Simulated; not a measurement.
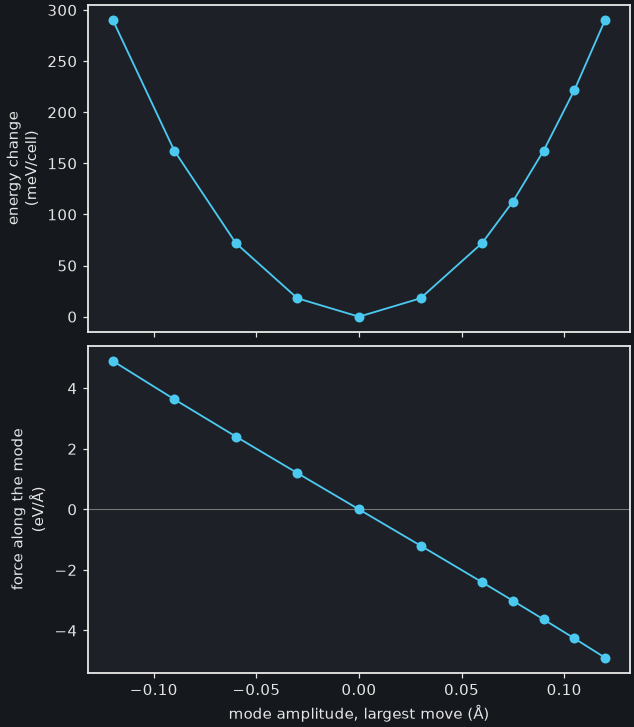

How it was computed, with an electronic-structure code: a normal mode of the cell frozen into a crystal at growing amplitude, by plane-wave density functional theory with PAW datasets, free energies less that of the undisturbed cell; scalar-relativistic. Level: PBE, no spin polarisation.

| setting | value |
| --- | --- |
| wave cutoff | 420 eV |
| k mesh | 14×14×14 |
| occupations | Gaussian |
| smearing width | 0.15 eV |
| k shift | (0, 0, 0) (mesh steps) |
| start | relaxed |

Starting cell:
```xyz
6
Lattice="0.0000 4.1352 4.2796 2.4039 0.0000 4.2796 2.4039 4.1352 0.0000" Properties=species:S:1:pos:R:3 pbc="T T T"
Ti    3.6058    6.2028    6.4194
Ti    2.4039    4.1352    4.2796
Si    1.2019    0.7181    2.1398
Si    1.2019    3.4171    2.1398
Si    2.4039    1.3495    4.2796
Si    2.4039    6.9208    4.2796
```

Displacement pattern for amplitude 1 (x, y, z for each atom, in the order of the cell):
```tsv
atom	x	y	z
Ti1	1.00	0.00	0.00
Ti2	-1.00	0.00	0.00
Si3	0.58	0.00	0.55
Si4	0.58	0.00	-0.55
Si5	-0.58	0.00	-0.55
Si6	-0.58	0.00	0.55
```

Caption: Energy change and force along the mode against mode amplitude for TiSi₂, space group Fddd (No. 70).

The points at mode amplitude −0.09, −0.03, 0.06 and 0.12 follow from computed ones by symmetry.

The energy rises on both sides of the starting structure, which is therefore the lowest of these points. The energy change is 290.5 meV/cell at mode amplitude −0.120 Å and 290.5 meV/cell at 0.120 Å; the lowest computed point is at mode amplitude 0.000 Å (0.0 meV/cell), in a single well. The force along the mode falls from 4.90 eV/Å at mode amplitude −0.120 Å to −4.90 eV/Å at 0.120 Å, and changes sign near 0.000 Å. The harmonic force constant k (E = k x²/2 near the start) is 39.9 eV/Å². The phonon wavenumber is 255 cm⁻¹.

Run times: 7 of the runs behind this (PBE single point; inputs of 6 atoms) took 15 to 66 s of wall time each (median 50 s), on 1 to 2 threads of AMD EPYC 9R45 (Zen 5) or Intel Xeon at 2.7 GHz. Launch command of the longest: `dft run input.yaml --threads 2 --pin off --max-ram 5120MiB --backend cpu --events-out ev --progress --plain --runs-dir out`. The hosts were shared, and the program was a development build.
